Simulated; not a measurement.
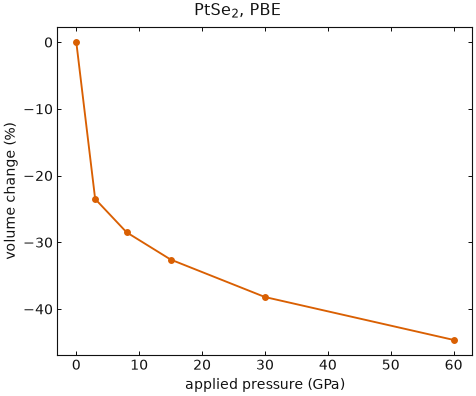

The figure shows the volume change against applied pressure for PtSe₂, space group P-3m1 (No. 164).

Starting cell:
```yaml
crystal:
  lattice:
    - [3.75160, 0.00000, 0.00000]
    - [-1.87580, 3.24890, 0.00000]
    - [0.00000, 0.00000, 6.50130]
  atoms:
    - { symbol: Pt, position: [0.00000, 0.00000, 0.00000] }
    - { symbol: Se, position: [0.66667, 0.33333, 0.79900] }
    - { symbol: Se, position: [0.33333, 0.66667, 0.20100] }
```

Method: volume, enthalpy and cell of a crystal along a series of hydrostatic pressures at zero temperature, keeping its symmetry; changes are against the given cell; the k mesh follows the cell and the gap; plane waves with PAW datasets, Γ-centred k mesh; energies extrapolated to zero smearing. Level: PBE, no spin polarisation.

| setting | value |
| --- | --- |
| wave cutoff | 420 eV |
| occupations | Gaussian |
| k mesh at zero pressure | 12×12×4 |
| smearing width at zero pressure | 0.02 eV |

From this curve and the settings, what does the calculation give for the change of a, change of c and enthalpy change at the same points?

The change of a goes from 0.00 % at applied pressure 0 GPa to −4.86 % at 60 GPa, not monotonically, with a high of 0.62 % at 3 GPa. The change of c falls from 0.00 % at applied pressure 0 GPa to −38.82 % at 60 GPa. The enthalpy change rises from 0.00 eV/atom at applied pressure 0 GPa to 6.29 eV/atom at 60 GPa.

| applied pressure (GPa) | change of a (%) | change of c (%) | enthalpy change (eV/atom) |
| --- | --- | --- | --- |
| 0 | 0.00 | 0.00 | 0.00 |
| 3 | 0.62 | −24.43 | 0.41 |
| 8 | −0.07 | −28.40 | 1.01 |
| 15 | −1.00 | −31.21 | 1.81 |
| 30 | −2.62 | −34.83 | 3.40 |
| 60 | −4.86 | −38.82 | 6.29 |

Caveats: coarse k mesh; narrow smearing for a metal; weakly bound, no dispersion correction.

Timing: 6 timed runs behind this (inputs of 3 atoms) needed 39 to 95 s of wall time each (median 76 s), on one thread of Arm Neoverse V2 or Intel Xeon Platinum 8375C (Ice Lake). Of these: PBE cell relaxation, 39 s. Launch command: `dft run input.yaml --threads 1 --pin off --max-ram 2560MiB --backend cpu --events-out ev --progress --plain --runs-dir out`. The hosts were shared, and the program was a development build.
